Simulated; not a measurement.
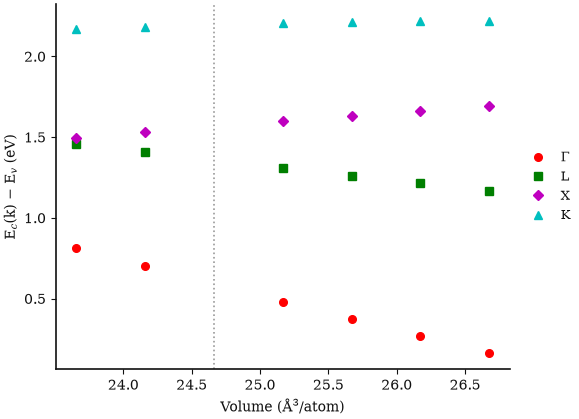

Lowest conduction level at each named k point, counted from the valence-band top at Γ. One run is left out (dotted line).

System: zincblende InP, space group F-43m (No. 216), 2 atoms in the primitive cell. The cell is scaled uniformly. LDA, built-in PAW, no spin polarisation, no spin-orbit coupling, 8×8×8 k mesh, 420 eV cutoff, Fermi-Dirac smearing of 0.05 eV.

```csv
volume,Γ (eV),L (eV),X (eV),K (eV)
23.66 Å³/atom,0.82,1.46,1.49,2.17
24.16 Å³/atom,0.70,1.41,1.53,2.18
25.17 Å³/atom,0.48,1.31,1.60,2.20
25.67 Å³/atom,0.37,1.26,1.63,2.21
26.17 Å³/atom,0.27,1.21,1.66,2.22
26.68 Å³/atom,0.16,1.17,1.69,2.22
```

What does the missing run, at 24.66 Å³/atom, give?

Fits through the other points against the logarithm of the volume give 0.59 eV at Γ, 1.36 eV at L, 1.57 eV at X and 2.19 eV at K (straight lines). The run itself gives 0.59, 1.36, 1.57 and 2.20 eV, within 0.01 eV of the estimates.

Spin-orbit coupling is left out, which matters for In. The PAW data sets were made with another functional. LDA, GGA and most meta-GGA functionals understate gaps.

Cost: 7 timed runs behind this (inputs of 2 atoms) took 1.1 to 4.6 s of wall time each (median 1.2 s), on 2 threads of Arm Neoverse V1 or Arm Neoverse V2. Of these: LDA band structure, 4.6 s. The hosts were shared with other jobs. The program was a development build.
